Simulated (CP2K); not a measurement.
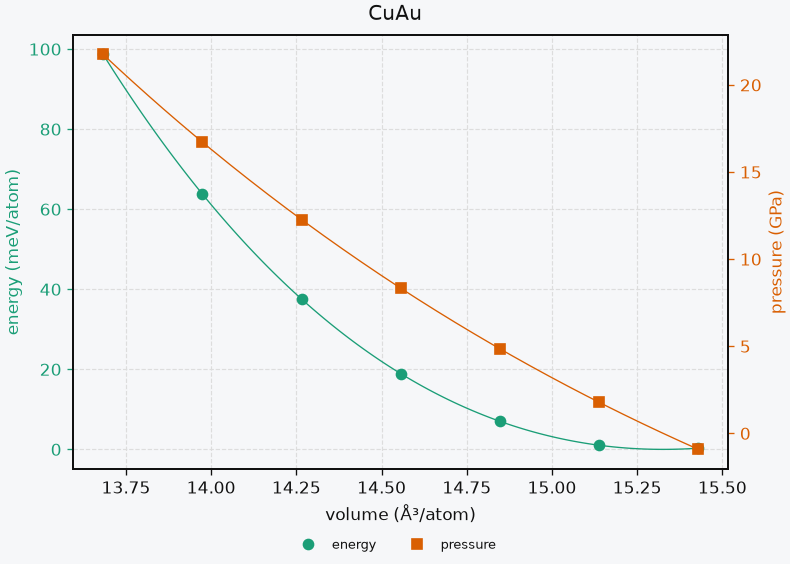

Method: DFT in Gaussian orbitals with a plane-wave density, no spin polarisation; energies at scaled volumes of the given cell, shape and fractions fixed, counted from the fit's minimum, third-order Birch-Murnaghan fit (CP2K 2026.2). Level: PBE.

```json
{"setting": "k mesh", "value": "9×9×7"}
{"setting": "occupations", "value": "Fermi–Dirac"}
{"setting": "smearing width", "value": "0.05 eV"}
{"setting": "potentials", "value": "GTH PBE with UZH TZVP basis"}
{"setting": "density cutoff", "value": "6803 eV"}
{"setting": "program settings", "value": "ngrids 4, basis sets Au TZVP-MOLOPT-PBE-GTH-q11, basis sets Cu TZVP-MOLOPT-PBE-GTH-q11, cutoff ry 500 Ry, rel cutoff ry 60 Ry"}
```

Cell as given: a = 2.811 Å, b = 2.811 Å, c = 3.685 Å, α = 90.00°, β = 90.00°, γ = 90.00°; 2 atoms.

Caption: Energy and pressure against volume for CuAu, space group P4/mmm (No. 123).

A third-order Birch–Murnaghan fit gives V0 = 15.33 Å³/atom, B0 = 140 GPa and B′ = 5.5. The energy falls from 98.67 meV/atom at volume 13.68 Å³/atom to 0.30 meV/atom at 15.43 Å³/atom. The pressure falls from 21.75 GPa at volume 13.68 Å³/atom to −0.92 GPa at 15.43 Å³/atom, and changes sign near 15.33 Å³/atom.

Keep in mind: spin-orbit coupling left out, heavy elements; the atomic fractions, and in a volume scan the shape, are frozen while scaling, which makes layered, chain and framework solids too stiff.

The PBE equation of state behind this (2 atoms in its input) took 21 min (wall time) on one thread of Intel Xeon at 2.7 GHz. The host was shared with other jobs.
